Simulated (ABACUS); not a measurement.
## A series of single points on Pd

System: Pd (1 atom in the cell).
Method: Kohn-Sham DFT of a periodic cell, OLYP, PseudoDojo NC SR 0.5 PBE standard, no spin polarisation (ABACUS 3.10.1).

The 7 runs differ only in the geometry, by an even scaling of the cell at fixed fractional positions. The structure derives from an entry of the Crystallography Open Database.

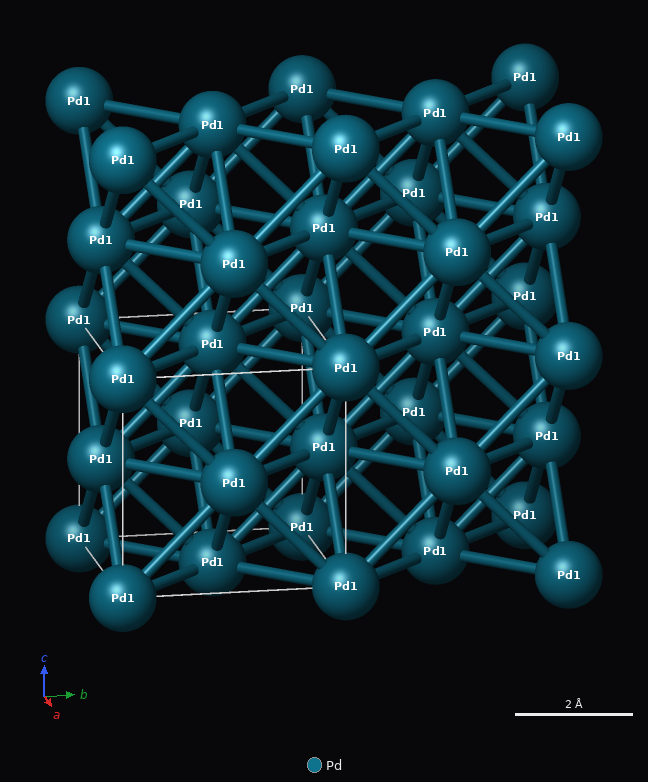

Figure 1. The structure of run 4 (ball-and-stick view of the cell 4 times as large as that of the calculation, set on its symmetry axes, repeated 1 × 2 × 2, seen slightly off an axis; atoms are numbered from 1 in the order of the input).

## Input file of run 4
```
INPUT_PARAMETERS
suffix              Pd
calculation         scf
basis_type          pw
pseudo_dir          ./
symmetry            1
dft_functional      GGA_X_OPTX+GGA_C_LYP
ecutwfc             82
pseudo_rcut         7
nspin               1
nbands              13
ks_solver           dav
smearing_method     fd
smearing_sigma      0.00367493
scf_thr             1e-08
scf_nmax            100
mixing_type         broyden
mixing_beta         0.7
cal_force           1
cal_stress          1
kpar                4
```

## File STRU of run 4
```
ATOMIC_SPECIES
Pd 106.4200 Pd.upf

LATTICE_CONSTANT
5.2019751464

LATTICE_VECTORS
0.0000000000 0.7071067812 0.7071067812
0.7071067812 0.0000000000 0.7071067812
0.7071067812 0.7071067812 0.0000000000

ATOMIC_POSITIONS
Cartesian

Pd
0.0
1
0.0000000000 0.0000000000 0.0000000000 1 1 1
```

## File KPT of run 4
```
K_POINTS
0
Gamma
10 10 10 0 0 0
```

Command:
```bash
OMP_NUM_THREADS=1 mpirun -np 4 abacus > log
```

Lattice vectors (Å) and fractional positions of run 4:
```
   0.000000    1.946500    1.946500
   1.946500    0.000000    1.946500
   1.946500    1.946500    0.000000
Pd  0.000000  0.000000  0.000000
```

Run 5 differs from it as follows:
```diff
-5.2019751464
+5.2364263170
```

## Results, with one run withheld

| run | volume per atom (Å³) | free energy per atom, from the lowest run given (meV) | pressure (GPa) |
| --- | --- | --- | --- |
| 1 | 13.865 | 77.53 | 19.61 |
| 2 | 14.160 | 46.19 | 14.43 |
| 3 | 14.455 | 23.79 | 9.88 |
| 4 | 14.750 | 9.25 | 5.88 |
| 5 | 15.045 | ? | ? |
| 6 | 15.340 | 0.00 | −0.70 |
| 7 | 15.635 | 3.64 | −3.36 |

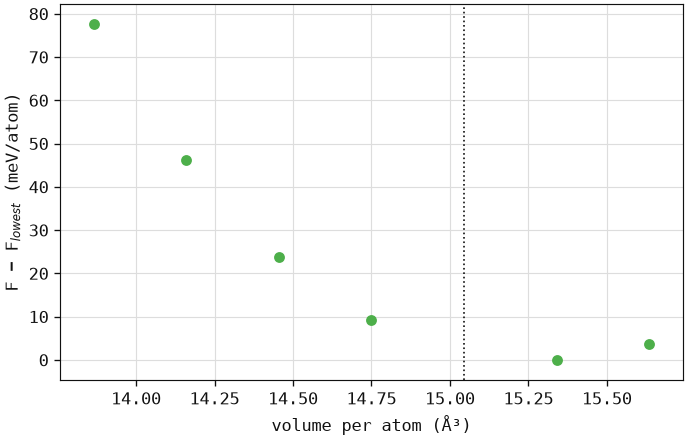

Figure 2. Free energy per atom of the runs given; the dotted line marks run 5.

Fit the runs given and predict run 5.

A cubic polynomial in V^(−2/3) (the Birch–Murnaghan form), fitted to the 6 runs given, misses them by at most 0.01 meV per atom. With x = V^(−2/3) − 0.16680 Å⁻², it reads F = 12.08 + 5643.7 x + 6.6807e+05 x² + 3.6641e+06 x³ (meV per atom). At run 5 it gives 1.61 meV per atom, and the run itself gives 1.61. The slope of the fit gives a pressure −dF/dV of 2.44 GPa there, and the run prints 2.37 GPa. The two needn't agree exactly: the fit is approximate, and the printed stress carries an error of its own. The fit has its minimum at 15.277 Å³ per atom, where V d²F/dV² gives 152 GPa: the bulk modulus at this level, since symmetry fixes the shape and the positions.

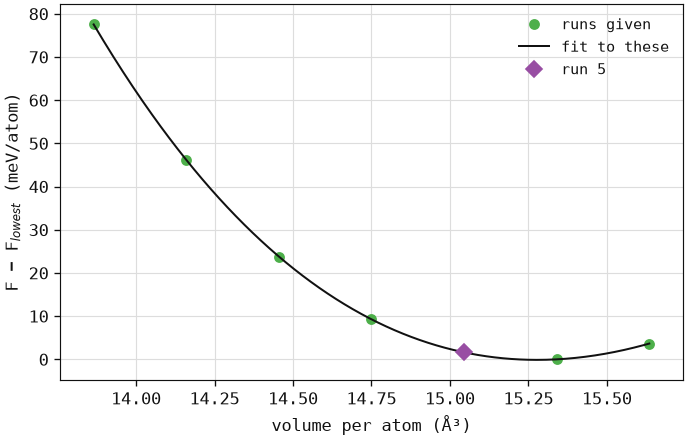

Figure 3. The fit and the withheld run.

## Some lines of the output (run 5)
```
[...]
                          Volume (Bohr^3) = 101.529
                             Volume (A^3) = 15.045
 E_Fermi        1.5228375089         20.7192672488
 E_Fermi        1.3565000534         18.4561300631
 E_Fermi        1.4236199810         19.3693435282
 E_Fermi        1.4117544017         19.2079040398
 E_Fermi        1.4133844688         19.2300822400
 E_Fermi        1.4124771212         19.2177371436
 E_KS(sigma->0) -271.5934193077      -3695.2180418886
 E_Fermi        1.4124502424         19.2173714380
 final etot is -3695.2260443 eV
 EFERMI = 19.217371438 eV
 TOTAL-PRESSURE: 23.728144 KBAR
 !FINAL_ETOT_IS -3695.2260442814922499 eV
```

Time and hardware: 7 timed runs behind this (OLYP equation of state) took 2.5 to 5.1 s of wall time each (median 4.9 s), on 4 MPI ranks of Intel Xeon Platinum 8223CL (Skylake/Cascade Lake). The hosts were shared with other jobs, which can slow a run.
